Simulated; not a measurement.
System: MgCN2, space group R-3m, 4 atoms in the primitive cell. The cell is scaled at fixed shape and fractional positions. At 10.85 Å³/atom, a = 3.260 Å, c = 14.147 Å (hexagonal axes). Computed with an electronic-structure code: PBE, all-electron LAPW, no spin polarisation, no spin-orbit coupling, 10×10×10 k mesh, Fermi-Dirac smearing of 0.05 eV.

At 10.85 Å³/atom the lowest conduction levels at the points plotted lie 3.76 eV (L), 4.31 eV (Γ), 4.72 eV (Z) and 5.15 eV (F) above the valence top at Z.

Q: How does each level move from 10.20 Å³/atom to 11.50 Å³/atom?

A: L falls by 0.37 eV, Γ falls by 0.48 eV, Z falls by 0.20 eV and F falls by 0.45 eV. Straight lines against ln V have slopes of −3.0 eV at L, −4.0 eV at Γ, −1.7 eV at Z and −3.7 eV at F. The lowest is the one at L, over the whole range, so among these points the gap stays indirect.

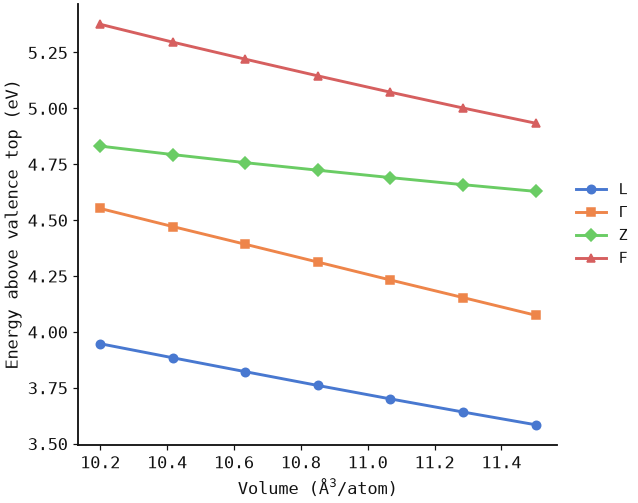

Lowest conduction level at each named k point, counted from the valence-band top at Z. In reduced coordinates of the cell that was run, L is (0.5, 0, 0), Z is (0.5, 0.5, 0.5) and F is (0.5, 0.5, 0).

| volume | L (eV) | Γ (eV) | Z (eV) | F (eV) | pressure (GPa) |
| --- | --- | --- | --- | --- | --- |
| 10.20 Å³/atom | 3.95 | 4.55 | 4.83 | 5.38 | 16.2 |
| 10.42 Å³/atom | 3.88 | 4.47 | 4.79 | 5.30 | 11.6 |
| 10.63 Å³/atom | 3.82 | 4.39 | 4.76 | 5.22 | 7.5 |
| 10.85 Å³/atom | 3.76 | 4.31 | 4.72 | 5.15 | 3.7 |
| 11.07 Å³/atom | 3.70 | 4.23 | 4.69 | 5.07 | 0.3 |
| 11.29 Å³/atom | 3.64 | 4.15 | 4.66 | 5.00 | −2.9 |
| 11.50 Å³/atom | 3.58 | 4.07 | 4.63 | 4.93 | −5.7 |

LDA, GGA and most meta-GGA functionals understate gaps. The cell comes from a database of computed structures, and whether it is the stable form of this composition wasn't checked.

Time and hardware: 7 timed runs behind this (PBE single point; inputs of 4 atoms) needed 16 to 18 s of wall time each (median 18 s), on 2 threads of AMD EPYC 9R45 (Zen 5). Launch command: `dft run input.yaml --threads 2 --pin off --max-ram 5120MiB --backend cpu --events-out ev --progress --plain --runs-dir out`. The hosts were shared, so the times are rough. The program was a development build.
